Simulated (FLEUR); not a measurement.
# Energy of MnI2 along an even scaling of the cell

System: MnI2 (3 atoms in the cell).
Method: Kohn-Sham DFT of a periodic cell, PBEsol, all-electron, spin-polarised (FLEUR MaX-R8.1 (later development tree)).

The 7 runs differ only in the geometry, by an even scaling of the cell at fixed fractional positions. The structure derives from an entry of the Crystallography Open Database.

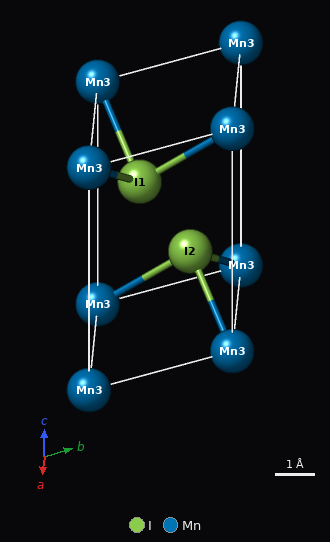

Figure 1. The structure of run 4 (ball-and-stick view of the cell of the calculation, seen at an oblique angle; atoms are numbered from 1 in the order of the input). An atom can appear more than once, as a periodic image.

## Input of run 4
```
<?xml version="1.0" encoding="UTF-8" standalone="no"?>
<fleurInput fleurInputVersion="0.39">
   <comment>
      MnI2                                                                                                
   </comment>
   <calculationSetup>
      <cutoffs Kmax="4.1" Gmax="12.7" GmaxXC="12.7" numbands="0"/>
      <scfLoop itmax="60" minDistance="0.00001" maxIterBroyd="15" imix="Anderson" alpha="0.05" precondParam="0.0" spinf="2.0" sdNocoIR="T"/>
      <coreElectrons ctail="T" frcor="F" kcrel="0" coretail_lmax="0"/>
      <xcFunctional name="PBEs" relativisticCorrections="F"/>
      <magnetism jspins="2"/>
      <soc l_soc="F" theta="0.0" phi="0.0" spav="F"/>
      <expertModes spex="0" secvar="F"/>
      <geometryOptimization l_f="T" forcealpha="1.0" forcemix="BFGS" epsdisp="0.0005" epsforce="0.0002"/>
      <ldaU l_linMix="F" mixParam="0.05" spinf="1.0"/>
   </calculationSetup>
   <cell>
      <bzIntegration valenceElectrons="61.0" mode="hist" fermiSmearingEnergy="0.00183747">
         <kPointListSelection listName="default-1"/>
         <!-- k-points included here -->
         <xi:include xmlns:xi="http://www.w3.org/2001/XInclude" href="kpts.xml"> </xi:include>
      </bzIntegration>
      <!-- symmetry operations included here -->
      <xi:include xmlns:xi="http://www.w3.org/2001/XInclude" href="sym.xml"> </xi:include>
      <bulkLattice scale="1.0">
         <bravaisMatrix>
            <row-1>    7.8612606783359995     0.0000000000000000     0.0000000000000000</row-1>
            <row-2>   -3.9306303391679998     6.8080514531289049     0.0000000000000000</row-2>
            <row-3>    0.0000000000000000     0.0000000000000000    12.8879321697720002</row-3>
         </bravaisMatrix>
      </bulkLattice>
   </cell>
   <atomSpecies>
      <species name="Iodine (I)" element="I" atomicNumber="53">
         <mtSphere radius="2.57" gridPoints="877" logIncrement="0.015"/>
         <atomicCutoffs lmax="10" lnonsphr="10"/>
         <electronConfig flipSpins="F">
            <coreConfig>(1s1/2) (2s1/2) (2p1/2) (2p3/2) (3s1/2) (3p1/2) (3p3/2) (4s1/2) (3d3/2) (3d5/2)</coreConfig>
            <valenceConfig>(4p1/2) (4p3/2) (5s1/2) (4d3/2) (4d5/2) (5p1/2) (5p3/2)</valenceConfig>
            <stateOccupation state="(5p1/2)" spinUp="0.833333" spinDown="0.833333"/>
            <stateOccupation state="(5p3/2)" spinUp="1.666667" spinDown="1.666667"/>
         </electronConfig>
         <energyParameters s="5" p="5" d="5" f="4"/>
         <lo type="SCLO" l="1" n="4" eDeriv="0"/>
         <lo type="SCLO" l="1" n="4" eDeriv="1"/>
         <lo type="SCLO" l="2" n="4" eDeriv="0"/>
         <lo type="SCLO" l="2" n="4" eDeriv="1"/>
         <lo type="SCLO" l="0" n="5" eDeriv="2"/>
         <lo type="SCLO" l="3" n="4" eDeriv="2"/>
      </species>
      <species name="Manganese 4.001" element="Mn" atomicNumber="25">
         <mtSphere radius="2.43" gridPoints="827" logIncrement="0.015"/>
         <atomicCutoffs lmax="10" lnonsphr="10"/>
         <electronConfig flipSpins="F">
            <coreConfig>(1s1/2) (2s1/2) (2p1/2) (2p3/2)</coreConfig>
            <valenceConfig>(3s1/2) (3p1/2) (3p3/2) (4s1/2) (3d3/2) (3d5/2)</valenceConfig>
            <stateOccupation state="(3d3/2)" spinUp="1.5005" spinDown="0.4995"/>
            <stateOccupation state="(3d5/2)" spinUp="3.0" spinDown="0.0"/>
         </electronConfig>
         <energyParameters s="4" p="4" d="3" f="4"/>
         <lo type="SCLO" l="0" n="3" eDeriv="0"/>
         <lo type="SCLO" l="1" n="3" eDeriv="0"/>
         <lo type="SCLO" l="1" n="3" eDeriv="1"/>
         <lo type="SCLO" l="2" n="3" eDeriv="2"/>
         <lo type="SCLO" l="3" n="4" eDeriv="2"/>
      </species>
   </atomSpecies>
   <atomGroups>
      <atomGroup species="Iodine (I)">
         <relPos label="                   1">-1.000/3.000 1.000/3.000 -1.000/4.000</relPos>
         <relPos label="                   2">1.000/3.000 -1.000/3.000 1.000/4.000</relPos>
         <force calculate="T" relaxXYZ="TTT"/>
      </atomGroup>
      <atomGroup species="Manganese 4.001">
         <relPos label="                   3">.0000000000 .0000000000 .0000000000</relPos>
         <force calculate="T" relaxXYZ="TTT"/>
      </atomGroup>
   </atomGroups>
   <output dos="F" band="F" slice="F">
      <checks vchk="F" cdinf="F"/>
      <bandDOS minEnergy="-.5*Htr" maxEnergy="0.5*Htr" sigma="0.015" storeEVData="T"/>
      <vacuumDOS vacdos="F" integ="F" star="F" nstars="0" locx1="0.0" locy1="0.0" locx2="0.0" locy2="0.0" nstm="0" tworkf="0.0"/>
      <unfoldingBand unfoldBand="F" supercellX="1" supercellY="1" supercellZ="1"/>
      <plotting iplot="0" polar="F">
         <plot TwoD="T" vec1="  1.0  0.0  0.0" vec2="  0.0  1.0  0.0" vec3="  0.0  0.0  1.0" zero="  0.0  0.0  0.0" file="plot"/>
      </plotting>
      <chargeDensitySlicing numkpt="0" minEigenval="0.0" maxEigenval="0.0" nnne="0" pallst="F"/>
      <specialOutput eonly="F"/>
      <moessbauerParams electricFieldGradient="T" isomerShift="T" coreHyperfine="T" valenceHyperfine="T"/>
      <magneticCircularDichroism mcd="F" energyLo="-10.0" energyUp="0.0"/>
   </output>
  <!-- We include the file relax.xml here to enable relaxations (see documentation) -->
  <xi:include xmlns:xi="http://www.w3.org/2001/XInclude" href="relax.xml"> <xi:fallback/> </xi:include>
</fleurInput>
```

Command:
```bash
inpgen -f crystal.txt -profile fastHighL; mpirun -n 4 fleur_MPI -pe_per_kpt 1
```

Run 6 has the same physical settings and fractional positions; its lattice vectors (Å) are:
```
   4.214743    0.000000    0.000000
  -2.107372    3.650075    0.000000
   0.000000    0.000000    6.909747
```

## Results, with one run withheld

| run | volume per atom (Å³) | free energy per atom, from the lowest run given (meV) | gap on the mesh (eV) |
| --- | --- | --- | --- |
| 1 | 32.026 | 0.00 | 0.89 |
| 2 | 32.708 | 4.21 | 0.97 |
| 3 | 33.389 | 11.21 | 1.05 |
| 4 | 34.071 | 20.67 | 1.12 |
| 5 | 34.752 | 32.29 | 1.18 |
| 6 | 35.433 | ? | ? |
| 7 | 36.115 | 61.09 | 1.29 |

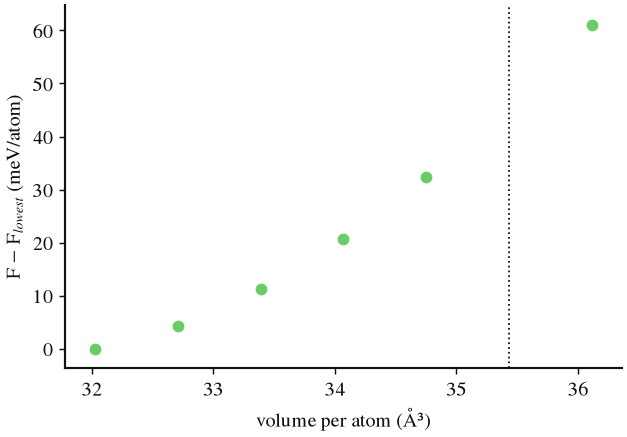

Figure 2. Free energy per atom of the runs given; the dotted line marks run 6.

What should run 6 give?

A cubic polynomial in V^(−2/3) (the Birch–Murnaghan form), fitted to the 6 runs given, misses them by under 0.01 meV per atom. With x = V^(−2/3) − 0.09566 Å⁻², it reads F = 16.619 − 7544.4 x + 7.8853e+05 x² + 2.8698e+06 x³ (meV per atom). At run 6 it gives 45.83 meV per atom, and the run itself gives 45.85. The fit has no minimum inside this range. The gap on the mesh goes, without turning, from 0.89 eV in run 1 to 1.29 eV in run 7; run 6 has 1.24 eV. These are gaps of this functional on this mesh, which can miss the band edges; they aren't the measured gap.

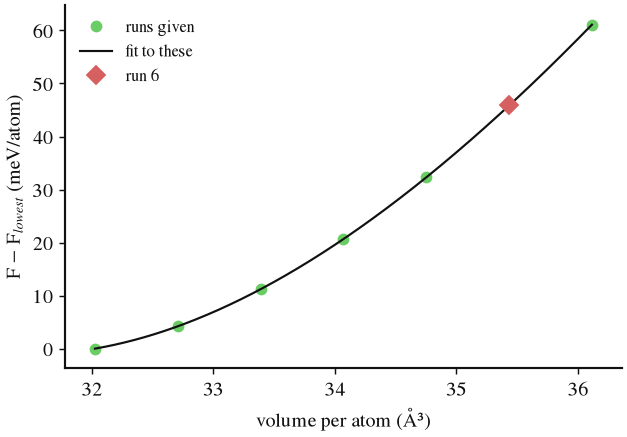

Figure 3. The fit and the withheld run.

## Output (run 6)
```
Welcome to FLEUR        (www.flapw.de)
      MaX-Release 8.1          (www.max-centre.eu)

 ========== k-point set info ==========
 Selected k-point list: default-1
 k-point list type: mesh
 7 x 7 x 4
 Number of k points: 28

 ------------Calculation Setup---------------------------
 Number of MPI-tasks      :            4
 Number of PE/node        :            4
 Number of OMP-threads    :            1
 Using exactly            1  PE per kpt
 k-points in parallel     :            4
 pe's per k-point         :            1
 No of k-point loops      :            7
 Using exactly            1  PE per kpt
 Using exactly            1  PE per kpt
 Using exactly            1  PE per kpt
 Eigenvalue solver        :       lapack
 Number of basis functions:          980
 Approximate size of matrices (H+S) per k-point:         0.014 GB
 --------------------------------------------------------

 Iteration:     1   Distance:       6.81281692 me/bohr^3

 Iteration:     2   Distance:       6.52551351 me/bohr^3

 Iteration:     3   Distance:       3.61846640 me/bohr^3

 Iteration:     4   Distance:       1.58821146 me/bohr^3

 Iteration:     5   Distance:       0.64338325 me/bohr^3

 Iteration:     6   Distance:       0.27161843 me/bohr^3

 Iteration:     7   Distance:       0.35359619 me/bohr^3

 Iteration:     8   Distance:       0.12997786 me/bohr^3

 Iteration:     9   Distance:       0.08787245 me/bohr^3

 Iteration:    10   Distance:       0.03724289 me/bohr^3

 Iteration:    11   Distance:       0.00453345 me/bohr^3

 Iteration:    12   Distance:       0.00309180 me/bohr^3

 Iteration:    13   Distance:       0.00106455 me/bohr^3

 Iteration:    14   Distance:       0.00038458 me/bohr^3

 Iteration:    15   Distance:       0.00022847 me/bohr^3

 Iteration:    16   Distance:       0.00019237 me/bohr^3

 Iteration:    17   Distance:       0.00009501 me/bohr^3

 Iteration:    18   Distance:       0.00004023 me/bohr^3

 Iteration:    19   Distance:       0.00002225 me/bohr^3

 Iteration:    20   Distance:       0.00000950 me/bohr^3

 ********************************************************************
 Run finished successfully
 Stop message:
   all done
 ********************************************************************
```

Wall time of the runs with 3 atoms in the input: PBEsol equation of state (6 runs), 64 to 78 s each; PBEsol single point, 1.9 min. They ran on 4 MPI ranks of Intel Xeon 6975P-C (Granite Rapids). This isn't a like-for-like benchmark. The hosts were shared with other jobs.
